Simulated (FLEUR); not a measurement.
**Energy of GaAs along an even scaling of the cell**

System: GaAs (P6₃mc, 4 atoms in the cell).
Method: Kohn-Sham DFT of a periodic cell, PBEsol, all-electron, no spin polarisation (FLEUR MaX-R8.1 (later development tree)).

The 7 runs differ only in the geometry, by an even scaling of the cell at fixed fractional positions. The structure derives from a Materials Project entry.

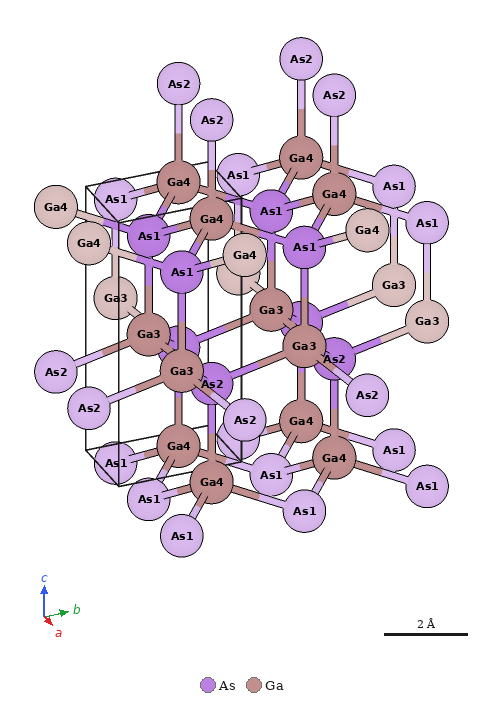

Figure 1. The structure of run 4 (ball-and-stick view of the cell of the calculation, repeated 2 × 2 × 1, seen slightly off an axis; neighbours outside the cell are drawn fainter; atoms are numbered from 1 in the order of the input). An atom can appear more than once, as a periodic image.

**Input of run 4**
```
<?xml version="1.0" encoding="UTF-8" standalone="no"?>
<fleurInput fleurInputVersion="0.39">
   <comment>
      GaAs                                                                                                
   </comment>
   <calculationSetup>
      <cutoffs Kmax="4.71" Gmax="14.6" GmaxXC="14.6" numbands="0"/>
      <scfLoop itmax="60" minDistance="0.00001" maxIterBroyd="15" imix="Anderson" alpha="0.05" precondParam="0.0" spinf="2.0" sdNocoIR="T"/>
      <coreElectrons ctail="T" frcor="F" kcrel="0" coretail_lmax="0"/>
      <xcFunctional name="PBEs" relativisticCorrections="F"/>
      <magnetism jspins="1"/>
      <soc l_soc="F" theta="0.0" phi="0.0" spav="F"/>
      <expertModes spex="0" secvar="F"/>
      <geometryOptimization l_f="F" forcealpha="1.0" forcemix="BFGS" epsdisp="0.00001" epsforce="0.00001"/>
      <ldaU l_linMix="F" mixParam="0.05" spinf="1.0"/>
   </calculationSetup>
   <cell>
      <bzIntegration valenceElectrons="84.0" mode="hist" fermiSmearingEnergy="0.00183747">
         <kPointListSelection listName="default-1"/>
         <!-- k-points included here -->
         <xi:include xmlns:xi="http://www.w3.org/2001/XInclude" href="kpts.xml"> </xi:include>
      </bzIntegration>
      <!-- symmetry operations included here -->
      <xi:include xmlns:xi="http://www.w3.org/2001/XInclude" href="sym.xml"> </xi:include>
      <bulkLattice scale="1.0">
         <bravaisMatrix>
            <row-1>    7.5467921914679321     0.0000000000000000     0.0000000000000000</row-1>
            <row-2>   -3.7733960957339661     6.5357137548517752     0.0000000000000000</row-2>
            <row-3>    0.0000000000000000     0.0000000000000000    12.4459425958111449</row-3>
         </bravaisMatrix>
      </bulkLattice>
   </cell>
   <atomSpecies>
      <species name="Arsenic (As)" element="As" atomicNumber="33">
         <mtSphere radius="2.08" gridPoints="707" logIncrement="0.017"/>
         <atomicCutoffs lmax="9" lnonsphr="9"/>
         <electronConfig flipSpins="F">
            <coreConfig>(1s1/2) (2s1/2) (2p1/2) (2p3/2) (3s1/2)</coreConfig>
            <valenceConfig>(3p1/2) (3p3/2) (4s1/2) (3d3/2) (3d5/2) (4p1/2) (4p3/2)</valenceConfig>
            <stateOccupation state="(4p1/2)" spinUp="0.500000" spinDown="0.500000"/>
            <stateOccupation state="(4p3/2)" spinUp="1.000000" spinDown="1.000000"/>
         </electronConfig>
         <energyParameters s="4" p="4" d="3" f="4"/>
         <lo type="SCLO" l="1" n="3" eDeriv="0"/>
         <lo type="SCLO" l="1" n="3" eDeriv="1"/>
         <lo type="HELO" l="2" n="4" eDeriv="0"/>
         <lo type="HELO" l="2" n="4" eDeriv="1"/>
         <lo type="SCLO" l="0" n="4" eDeriv="2"/>
         <lo type="SCLO" l="3" n="4" eDeriv="2"/>
      </species>
      <species name="Gallium (Ga)" element="Ga" atomicNumber="31">
         <mtSphere radius="2.08" gridPoints="707" logIncrement="0.017"/>
         <atomicCutoffs lmax="9" lnonsphr="9"/>
         <electronConfig flipSpins="F">
            <coreConfig>(1s1/2) (2s1/2) (2p1/2) (2p3/2)</coreConfig>
            <valenceConfig>(3s1/2) (3p1/2) (3p3/2) (4s1/2) (3d3/2) (3d5/2) (4p1/2) (4p3/2)</valenceConfig>
            <stateOccupation state="(4p1/2)" spinUp="0.166667" spinDown="0.166667"/>
            <stateOccupation state="(4p3/2)" spinUp="0.333333" spinDown="0.333333"/>
         </electronConfig>
         <energyParameters s="4" p="4" d="3" f="4"/>
         <lo type="SCLO" l="0" n="3" eDeriv="0"/>
         <lo type="SCLO" l="1" n="3" eDeriv="0"/>
         <lo type="SCLO" l="1" n="3" eDeriv="1"/>
         <lo type="HELO" l="2" n="4" eDeriv="0"/>
         <lo type="HELO" l="2" n="4" eDeriv="1"/>
         <lo type="SCLO" l="3" n="4" eDeriv="2"/>
      </species>
   </atomSpecies>
   <atomGroups>
      <atomGroup species="Arsenic (As)">
         <relPos label="                   1">-1.000/3.000 1.000/3.000 -.1259841000</relPos>
         <relPos label="                   2">1.000/3.000 -1.000/3.000 .3740159000</relPos>
         <force calculate="T" relaxXYZ="TTT"/>
      </atomGroup>
      <atomGroup species="Gallium (Ga)">
         <relPos label="                   3">-1.000/3.000 1.000/3.000 .4999841000</relPos>
         <relPos label="                   4">1.000/3.000 -1.000/3.000 -.0000159000</relPos>
         <force calculate="T" relaxXYZ="TTT"/>
      </atomGroup>
   </atomGroups>
   <output dos="F" band="F" slice="F">
      <checks vchk="F" cdinf="F"/>
      <bandDOS minEnergy="-.5*Htr" maxEnergy="0.5*Htr" sigma="0.015" storeEVData="T"/>
      <vacuumDOS vacdos="F" integ="F" star="F" nstars="0" locx1="0.0" locy1="0.0" locx2="0.0" locy2="0.0" nstm="0" tworkf="0.0"/>
      <unfoldingBand unfoldBand="F" supercellX="1" supercellY="1" supercellZ="1"/>
      <plotting iplot="0" polar="F">
         <plot TwoD="T" vec1="  1.0  0.0  0.0" vec2="  0.0  1.0  0.0" vec3="  0.0  0.0  1.0" zero="  0.0  0.0  0.0" file="plot"/>
      </plotting>
      <chargeDensitySlicing numkpt="0" minEigenval="0.0" maxEigenval="0.0" nnne="0" pallst="F"/>
      <specialOutput eonly="F"/>
      <moessbauerParams electricFieldGradient="T" isomerShift="T" coreHyperfine="T" valenceHyperfine="T"/>
      <magneticCircularDichroism mcd="F" energyLo="-10.0" energyUp="0.0"/>
   </output>
  <!-- We include the file relax.xml here to enable relaxations (see documentation) -->
  <xi:include xmlns:xi="http://www.w3.org/2001/XInclude" href="relax.xml"> <xi:fallback/> </xi:include>
</fleurInput>
```

Command:
```bash
inpgen -f crystal.txt -profile fastHighL; mpirun -n 4 fleur_MPI -pe_per_kpt 1
```

Run 2 has the same physical settings and fractional positions; its lattice vectors (Å) are:
```
   3.939616    0.000000    0.000000
  -1.969808    3.411808    0.000000
   0.000000    0.000000    6.497097
```

**Results, with one run withheld**

| run | volume per atom (Å³) | free energy per atom, from the lowest run given (meV) | gap on the mesh (eV) |
| --- | --- | --- | --- |
| 1 | 21.377 | 16.73 | 0.78 |
| 2 | 21.832 | ? | ? |
| 3 | 22.287 | 1.11 | 0.55 |
| 4 | 22.742 | 0.00 | 0.40 |
| 5 | 23.197 | 2.76 | 0.26 |
| 6 | 23.652 | 8.90 | 0.12 |
| 7 | 24.106 | 18.05 | 0.00 |

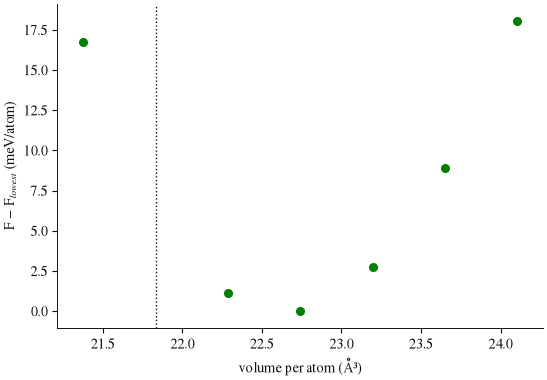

Figure 2. Free energy per atom of the runs given; the dotted line marks run 2.

Fit the runs given and predict run 2.

A cubic polynomial in V^(−2/3) (the Birch–Murnaghan form), fitted to the 6 runs given, misses them by at most 0.01 meV per atom. With x = V^(−2/3) − 0.12414 Å⁻², it reads F = 0.38638 − 1154.2 x + 6.9495e+05 x² + 2.3068e+06 x³ (meV per atom). At run 2 it gives 6.50 meV per atom, and the run itself gives 6.51. The fit has its minimum at 22.636 Å³ per atom, where V d²F/dV² gives 68.8 GPa. Cell shape and fractional positions are held, so this is the stiffness under even scaling; the relaxed bulk modulus wasn't computed. The gap on the mesh goes, without turning, from 0.78 eV in run 1 to 0.00 eV in run 7; run 2 has 0.71 eV. These are gaps of this functional on this mesh, which can miss the band edges; they aren't the measured gap.

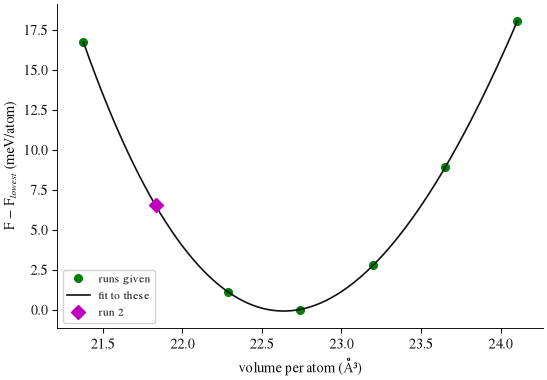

Figure 3. The fit and the withheld run.

**Output (run 2)**
```
Welcome to FLEUR        (www.flapw.de)
      MaX-Release 8.1          (www.max-centre.eu)

 ========== k-point set info ==========
 Selected k-point list: default-1
 k-point list type: mesh
 8 x 8 x 4
 Number of k points: 30

 ------------Calculation Setup---------------------------
 Number of MPI-tasks      :            4
 Number of PE/node        :            4
 Number of OMP-threads    :            1
 Using exactly            1  PE per kpt
 Using exactly            1  PE per kpt
 k-points in parallel     :            4
 pe's per k-point         :            1
 No of k-point loops      :            7
 Info/Warning             : your k-point parallelism is not fully load-balanced
 Using exactly            1  PE per kpt
 Using exactly            1  PE per kpt
 Eigenvalue solver        :       lapack
 Number of basis functions:         1226
 Approximate size of matrices (H+S) per k-point:         0.045 GB
 --------------------------------------------------------

 Iteration:     1   Distance:       6.94778322 me/bohr^3

 Iteration:     2   Distance:       6.39926980 me/bohr^3

 Iteration:     3   Distance:       3.57643729 me/bohr^3

 Iteration:     4   Distance:       1.00472005 me/bohr^3

 Iteration:     5   Distance:       0.85053009 me/bohr^3

 Iteration:     6   Distance:       0.16826230 me/bohr^3

 Iteration:     7   Distance:       0.09884600 me/bohr^3

 Iteration:     8   Distance:       0.06633500 me/bohr^3

 Iteration:     9   Distance:       0.00679810 me/bohr^3

 Iteration:    10   Distance:       0.00629528 me/bohr^3

 Iteration:    11   Distance:       0.00172832 me/bohr^3

 Iteration:    12   Distance:       0.00032270 me/bohr^3

 Iteration:    13   Distance:       0.00027678 me/bohr^3

 Iteration:    14   Distance:       0.00004893 me/bohr^3

 Iteration:    15   Distance:       0.00000686 me/bohr^3

 ********************************************************************
 Run finished successfully
 Stop message:
   all done
 ********************************************************************
```

Wall time of the runs with 4 atoms in the input: PBEsol equation of state (6 runs), 3 to 3.5 min each; PBEsol single point, 3.2 min. They ran on 4 MPI ranks of Intel Xeon Platinum 8259CL (Skylake/Cascade Lake). This isn't a like-for-like benchmark. The hosts were shared with other jobs.
